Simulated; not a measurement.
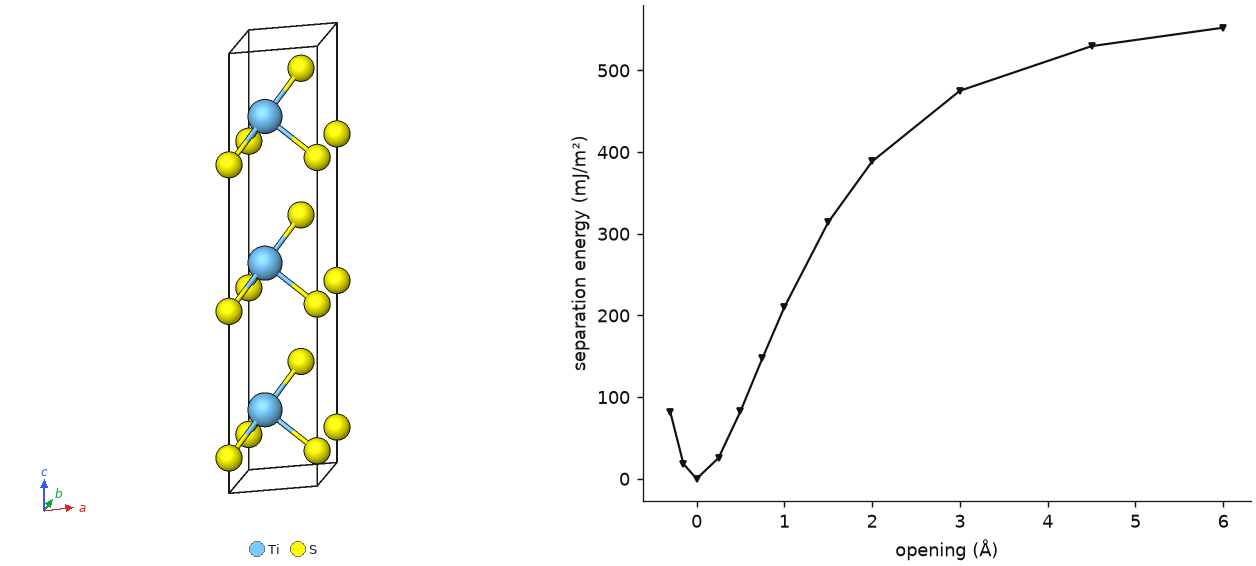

**Figure.** Separation energy against opening for TiS₂, space group P-3m1 (No. 164). The cell is drawn beside the plot.

The energy rises on both sides of the starting structure, which is therefore a minimum along this path. The separation energy is 81.9 mJ/m² at opening −0.30 Å and 552.3 mJ/m² at 6.00 Å; the lowest computed point is at opening 0.00 Å (0.0 mJ/m²). The greatest sampled traction is 2.59 GPa. The opening at greatest traction is 0.75 Å. The spacing at cut is 2.66 Å.

Method: rigid opening of a crystal across a plane by lengthening cell vector c along the normal, one cut a cell, unrelaxed, by plane-wave density functional theory with PAW datasets, free energies less that of the undisturbed cell; scalar-relativistic. Level: PBE with D3(BJ), no spin polarisation.

- wave cutoff: 420 eV
- k mesh: 13×13×3
- occupations: Gaussian
- smearing width: 0.15 eV
- k shift: (0, 0, 0) (mesh steps)
- start: relaxed
- height of the cut: 0 (fraction of cell vector c)

Structure:
```yaml
crystal:
  lattice:
    - [-3.35906, 0.00000, 0.00000]
    - [-1.67953, -2.90903, 0.00000]
    - [0.00000, 0.00000, 16.54429]
  atoms:
    - { symbol: Ti, position: [0.33333, 0.33333, 0.50000] }
    - { symbol: Ti, position: [0.33333, 0.33333, 0.83337] }
    - { symbol: Ti, position: [0.33333, 0.33333, 0.16663] }
    - { symbol: S, position: [0.66667, 0.66667, 0.58637] }
    - { symbol: S, position: [0.66667, 0.66667, 0.91973] }
    - { symbol: S, position: [0.66667, 0.66667, 0.25300] }
    - { symbol: S, position: [0.00000, 0.00000, 0.74700] }
    - { symbol: S, position: [0.00000, 0.00000, 0.08027] }
    - { symbol: S, position: [0.00000, 0.00000, 0.41363] }
```

Time and hardware: 12 of the runs behind this (PBE+D3(BJ) single point; inputs of 9 atoms) needed 8 to 17 s of wall time each (median 9.7 s), on 2 threads of Intel Xeon 6975P-C (Granite Rapids). Launch command: `dft run input.yaml --threads 2 --pin off --max-ram 5120MiB --backend cpu --events-out ev --progress --plain --runs-dir out`. The hosts were shared, so the times are rough. The program was a development build.
